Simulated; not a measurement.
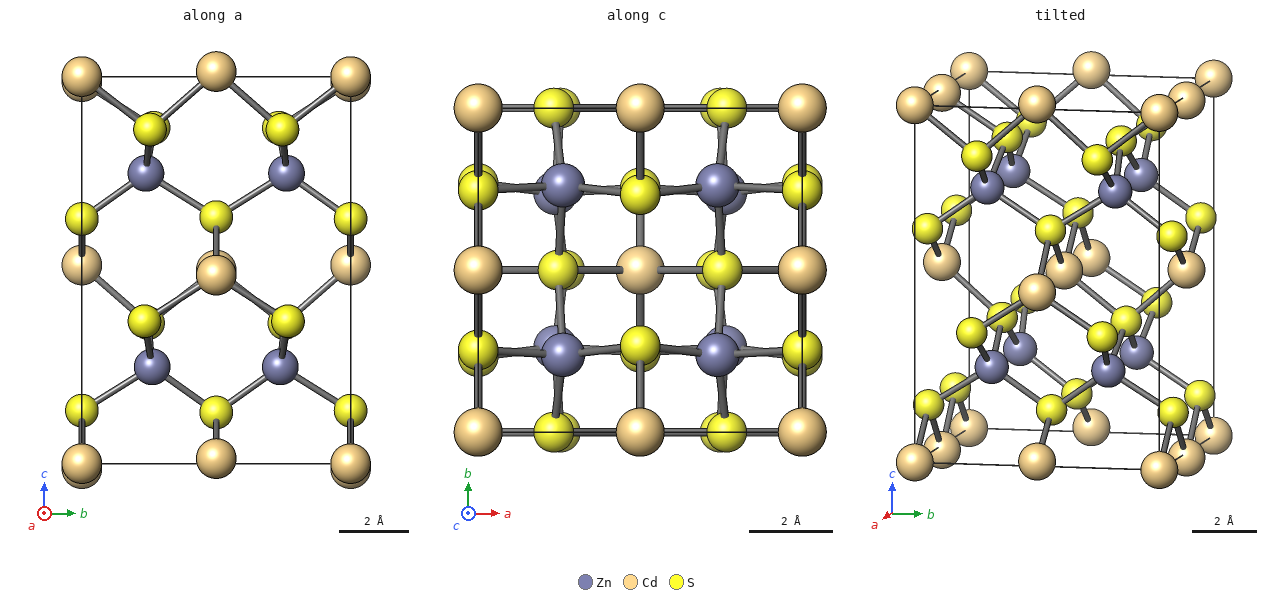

View along the a axis, along the c axis and slightly off an axis, drawn as a ball-and-stick model. The lines enclose the conventional unit cell; boundary atoms appear with their images.

Edges and angles: a = 7.85 Å, b = 7.85 Å, c = 11.31 Å, α = 90.00°, β = 90.00°, γ = 90.00°.

The composition is Zn₄Cd₃S₈.

Which of the Bravais lattices applies?

Answer. Body-centred tetragonal.

How is Cd coordinated?

Answer. Each Cd has four S in a distorted tetrahedral arrangement at about 2.5 to 2.6 Å.

What does the coordination shell of Zn look like?

Answer. Four S in a distorted tetrahedral arrangement at about 2.3 to 2.4 Å.

What extended units do the bonds make?

Answer. The bonds build a three-dimensional framework.

The structure comes from a structure listed in the Materials Project. Later steps of the study changed the cell or its atoms. It was set up as input for a calculation with the program.

Cost: the PBEsol path search behind this (15 atoms in its input) lasted 15 min of wall time on 4 threads (processor not recorded). Launch command: `dft run input.yaml --threads 4 --pin off --max-ram 9216MiB --backend cpu --events-out ev --progress --plain --runs-dir out`. The program was a development build.
